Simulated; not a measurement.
System: ZnCdS₂, space group P3m1, 4 atoms in the cell, relaxed with r2SCAN.

```
Zn Cd S
1.0
     3.96492    0.00000    0.00000
    -1.98246    3.43372    0.00000
     0.00000    0.00000    6.57685
Zn Cd S
1 1 2
Direct
  0.00000 0.00000 0.99995
  0.33333 0.66667 0.50667
  0.33333 0.66667 0.89189
  0.00000 0.00000 0.35349
```

PBE, built-in PAW set, no spin polarisation, no spin-orbit coupling, 12×12×4 k mesh, 420 eV cutoff, Fermi-Dirac smearing of 0.02 eV.

Predict the main features of the band structure. The path is Γ–M–K–Γ–A–L–H–A|L–M|H–K.

The bands leave a gap. The gap along this path is 1.39 eV and direct: both edges lie at Γ. Two bands meet at the valence-band top at Γ: it is doubly degenerate (spin aside). The top valence band spans 1.9 eV and the lowest conduction band 3.3 eV. The direct gaps are 1.39 eV at Γ, 5.41 eV at H and 4.35 eV at L.

LDA, GGA and most meta-GGA functionals understate gaps. The cell comes from a database of computed structures, and whether it is the stable form of this composition wasn't checked.

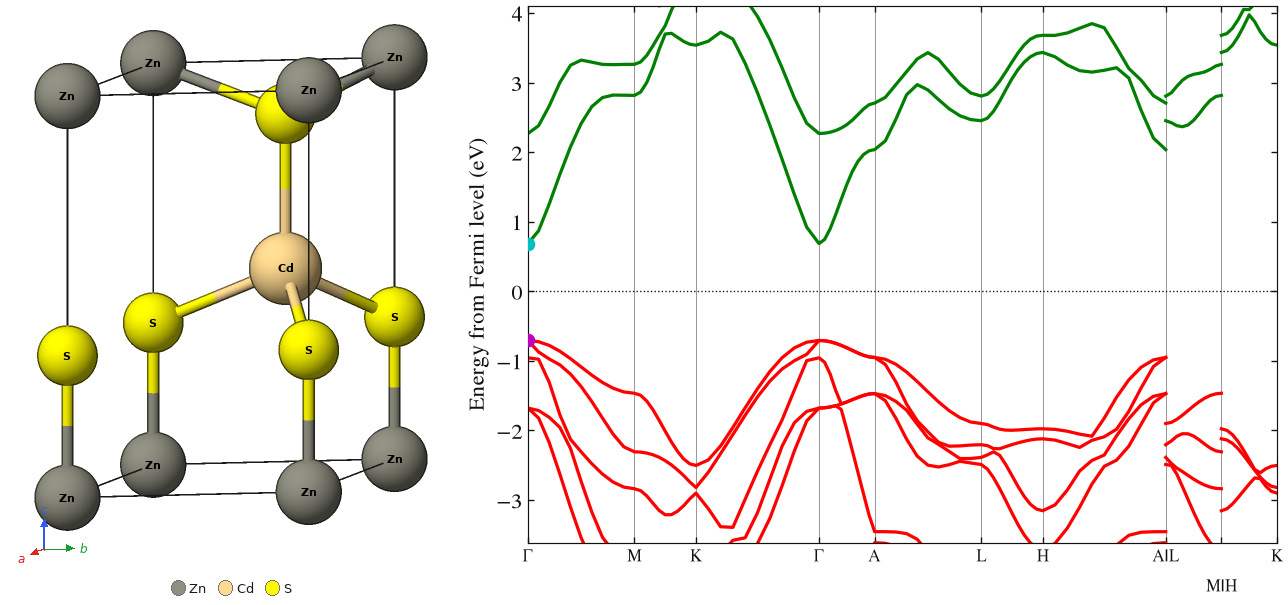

Band structure, beside the structure. Energies are counted from the Fermi level.

Cost: the PBE band structure behind this (4 atoms in its input) took 12 s of wall time on 2 threads of Arm Neoverse V2, with a peak memory of 0.4 GiB. Command: `dft run input.yaml --threads 2 --pin off --max-ram 2211MiB --backend cpu --events-out ev --progress --plain --runs-dir out`. The host was shared with other jobs. The program was a development build.
